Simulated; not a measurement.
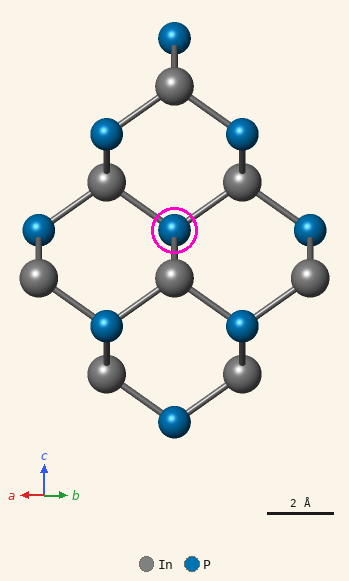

Perfect InP. The picture is a ball-and-stick view of the atoms within 6.0 Å of one point, in a slice 4.2 Å thick across the line of sight, seen along [110].

Theory: DFT, PBE, plane-wave PAW, default files, scalar-relativistic. (plane-wave cutoff 420 eV; k-point mesh 2 × 2 × 2; occupations fermi dirac; smearing width 0.01 eV; no spin polarisation) A uniform background neutralises the charged cell. The axes drawn are those of the host's conventional cell.

A phosphorus atom is replaced by selenium at the ringed place, in charge state +1. The supercell has 54 sites, and the atoms are relaxed at the host's cell.

Question: Predict the relaxed surroundings of the defect.

Answer: In the host the P atom has 4 In at 2.54 Å; the Se atom ends with 4 In at 2.70 Å. Of the host's atoms, an indium atom moves furthest from its site, by 0.16 Å. Relaxing the atoms from the host's sites lowers the energy by 0.53 eV.

The relaxed defect, seen from the same direction:

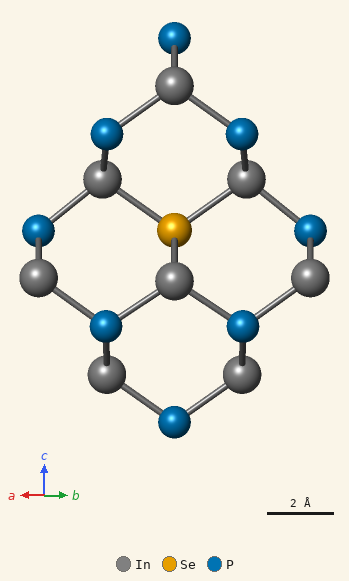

Limits of the set-up: the cell is charged, on a uniform background, and energies carry no finite-size correction.

A run of the calculation behind this (54 atoms in its input) took 70 s of wall time on 4 threads of AMD EPYC 9R14 (Zen 4), with a peak memory of 6.5 GiB. Launch command: `dft run input.yaml --threads 4 --pin off --max-ram 8192MiB --backend cpu --events-out ev --progress --plain --runs-dir out`. The machine was shared with other jobs. The program was a development build.
